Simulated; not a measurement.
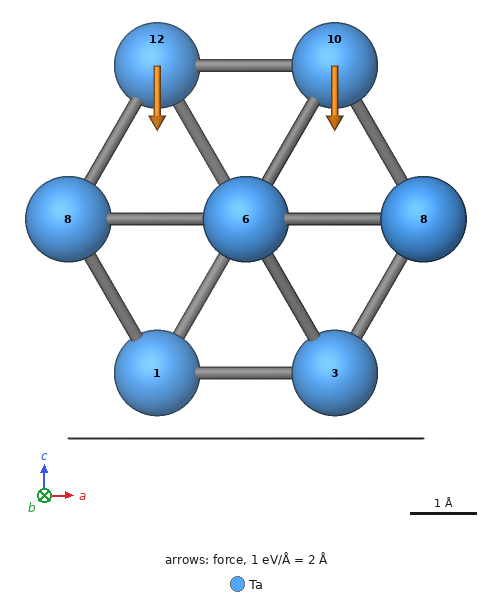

Starting geometry of a slab of composition Ta (cut from the Im-3m phase) with the computed forces as orange arrows. Style: ball-and-stick. Shown: the cell of the calculation, outlined in the plane, without the vacuum, along the b axis.

Case: clean slab, lower half held. The slab is the (1 1 0) face of Ta. 4 atoms are held fixed.

Level of theory: DFT PBE, scalar-relativistic, plane waves, PAW.

The input:
```yaml
crystal:
  lattice:
    - [5.748312276, 0.0, 0.0]
    - [-1.916104092, 5.4195607877, 0.0]
    - [0.0, 0.0, 21.6934773195]
  atoms:
    - { symbol: Ta, position: [0.25, 0.25, 0.3918228449] }
    - { symbol: Ta, position: [0.25, 0.75, 0.3918228449] }
    - { symbol: Ta, position: [0.75, 0.25, 0.3918228449] }
    - { symbol: Ta, position: [0.75, 0.75, 0.3918228449] }
    - { symbol: Ta, position: [0.5, 0.5, 0.5] }
    - { symbol: Ta, position: [0.5, 0.0, 0.5] }
    - { symbol: Ta, position: [0.0, 0.5, 0.5] }
    - { symbol: Ta, position: [0.0, 0.0, 0.5] }
    - { symbol: Ta, position: [0.75, 0.75, 0.6081771551] }
    - { symbol: Ta, position: [0.75, 0.25, 0.6081771551] }
    - { symbol: Ta, position: [0.25, 0.75, 0.6081771551] }
    - { symbol: Ta, position: [0.25, 0.25, 0.6081771551] }
basis:
  ecutwfc: 420
kpoints:
  mp_grid: { grid: [6, 6, 1] }
hamiltonian:
  xc: pbe
scf:
  occupations: { method: gaussian, width: 0.1 }
output:
  forces: true
  eigenvalues: true
  write_density: true
  write_potential: true
  elf: true
  volumetric_format: npy
relax:
  adjacent_minimum: "off"
  f_tol: 0.03
  max_steps: 70
  constraints: [{ sites: [0, 1, 2, 3] }]
efield:
  axis: 3
  dipole_correction: true
  ramp_width: 0.04
```

Launched with:
```bash
dft run input.yaml --threads 4 --pin off --max-ram 12288MiB --backend cpu --events-out ev --progress --plain --runs-dir out
```

Q: Is this structure relaxed? If not, where do the atoms go?

A: It isn't relaxed: the largest force vector, on Ta atoms, is 0.50 eV/Å. The atoms end up moving mostly along the starting forces (cosine between the two patterns 0.89). The largest moves, 0.16 Å, are those of Ta9, Ta10, Ta11 and Ta12. Ta11 goes along the normal (−c). The cell doesn't change. Near-neighbour distances that change, for instance: Ta1–Ta5 2.874 → 2.808 Å, Ta1–Ta6 3.319 → 3.262 Å. Over 3 geometry steps the energy falls by 0.176 eV per cell of the calculation. Largest force component: 0.5 eV/Å at the start, 0.00046 eV/Å at the end. The run took roughly 6 core-minutes on a shared host.
